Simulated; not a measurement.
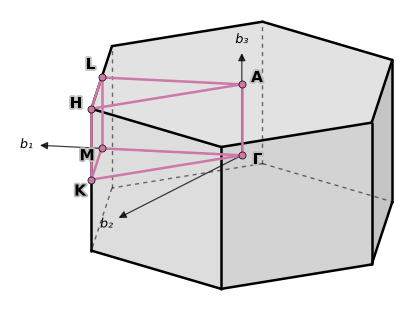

The figure shows the first Brillouin zone with its special points and a band path. Crystal: SrIn2, the input geometry of an electronic-structure calculation (not necessarily at equilibrium). All values are computed from the atomic coordinates in the standard setting (tolerance 0.002 Å).

Labels and path follow the convention of Hinuma et al. (2017), as computed by seekpath; the arrows show the directions of the reciprocal primitive vectors b₁, b₂, b₃.

Which Bravais lattice has this zone?

A primitive hexagonal lattice (hP; extended symbol hP2). The zone is a hexagonal prism in its combinatorial type: 8 faces (6 with 4 edges, 2 with 6 edges), 18 edges, 12 vertices.

In which order does the conventional band path visit the special points?

Γ–M–K–Γ–A–L–H–A | L–M | H–K

The PBEsol single point behind this (6 atoms in its input) took 32 s of wall time on one thread of Arm Neoverse V2, with a peak memory of 0.63 GiB. The host was shared with other jobs. The program was a development build.
